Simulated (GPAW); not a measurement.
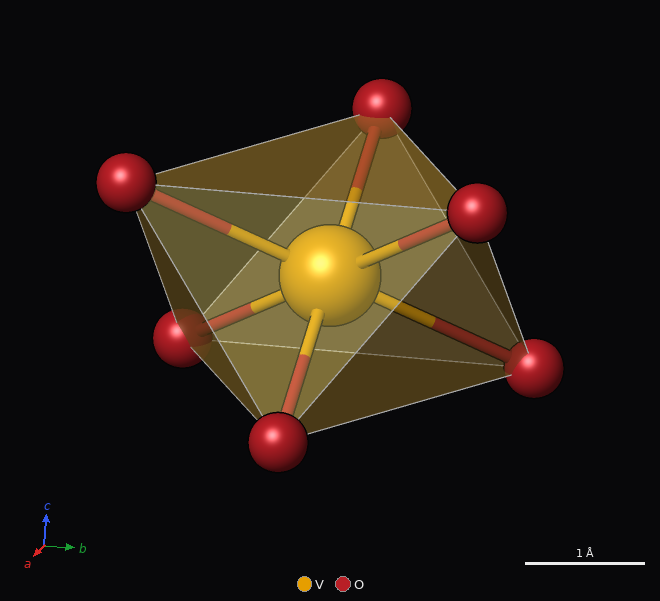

Coordination of V in VO₂ (C2/m). Shape measures S are computed against regular polyhedra or, for capped shapes, the nearer of the equal-edge and equal-bond forms. Source: a cell listed in the Materials Project, as set up for an electronic-structure calculation.

Question: What geometry does the central atom have?

Answer: VO6: a clearly distorted octahedron (coordination number 6, S = 1.17; next best trigonal prism, S = 16.6).

Question: Does the central atom sit at the centroid of its ligands?

Answer: Yes, to within 0.01 Å; the site symmetry is 2/m.

Question: How long are the bonds?

Answer: 2 × V–O 1.89 Å and 4 × V–O 2.02 Å. The next neighbour, not counted, lies at 2.94 Å.

Run time: a run of the PBE single point behind this (3 atoms in its input) needed 4.6 min of wall time on one thread of Arm Neoverse V2. The host was shared with other jobs.
